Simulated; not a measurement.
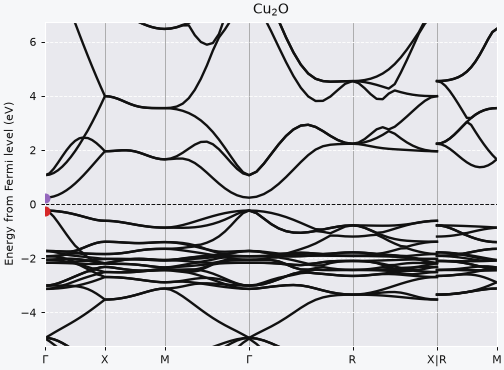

What does this figure show?

Band structure of Cu₂O, space group Pn-3m, 6 atoms in the cell. Level of theory: DFT PBE, scalar-relativistic, plane waves, PAW, no spin polarisation, 8×8×8 k mesh, 420 eV cutoff. Energies are counted from the Fermi level.

The bands leave a gap. The gap along this path is 0.47 eV and direct: both edges lie at Γ. Three bands meet at the valence-band top at Γ: it is triply degenerate (spin aside). The top valence band spans 0.7 eV and the lowest conduction band 2.0 eV. The direct gaps are 0.47 eV at Γ, 2.57 eV at X and 2.52 eV at M.

Run time: the PBE single point behind this (6 atoms in its input) needed 75 s of wall time on one thread of Arm Neoverse V2, with a peak memory of 0.47 GiB. The host was shared, so the time is rough. The program was a development build.
